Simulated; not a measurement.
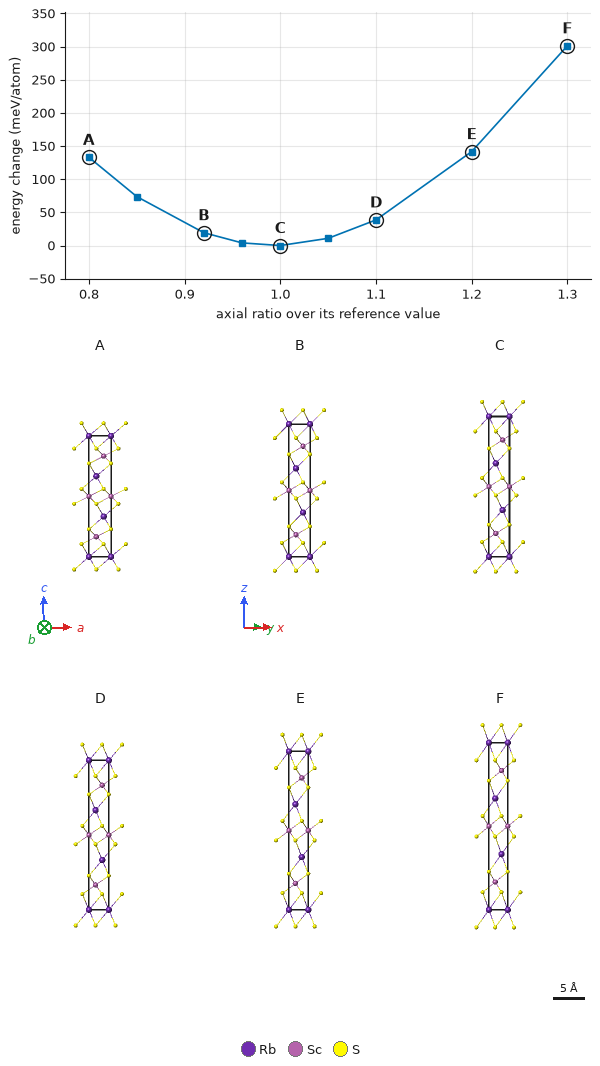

A scan of crystalline RbScS2 (R-3m): the ratio of the cell's length along z to its lengths across, counted as 1 for the reference, is changed at fixed volume (a c/a path), with the atoms kept at their fractional coordinates. x, y and z are the Cartesian axes of the input. The lettered frames are marked on the plot. Style: ball-and-stick. Shown: the conventional cell (3 times the calculation's cell), along the b axis. Lengths and directions refer to the drawn axes.

The calculation used an electronic-structure code, DFT LDA, scalar-relativistic, plane waves, PAW. Set-up: plane-wave cutoff 420 eV; k-point mesh 9 × 9 × 9; occupations gaussian; smearing width 0.05 eV; no spin polarisation. Energies (free energies at the smearing named) are counted from the cell as listed in its source, which wasn't relaxed.

Question: Read off the main features of the energy profile.

Answer: The lowest computed point lies at the relative ratio 1.00 (0 meV/atom). The unrelaxed reference is under a pressure of −3.2 GPa. The distortion keeps the space group R-3m. At the relative ratio 1.30 the cell of the drawing goes a 3.830 → 3.509 Å, b 3.830 → 3.509 Å, c 22.656 → 26.986 Å. The band gap on the mesh, 1.58 eV in the reference, closes at 1.30.

Time and hardware: 9 of the runs behind this (LDA single point; inputs of 4 atoms) took 7.2 to 8.3 s of wall time each (median 7.6 s), on one thread (processor not recorded). The program was a development build.
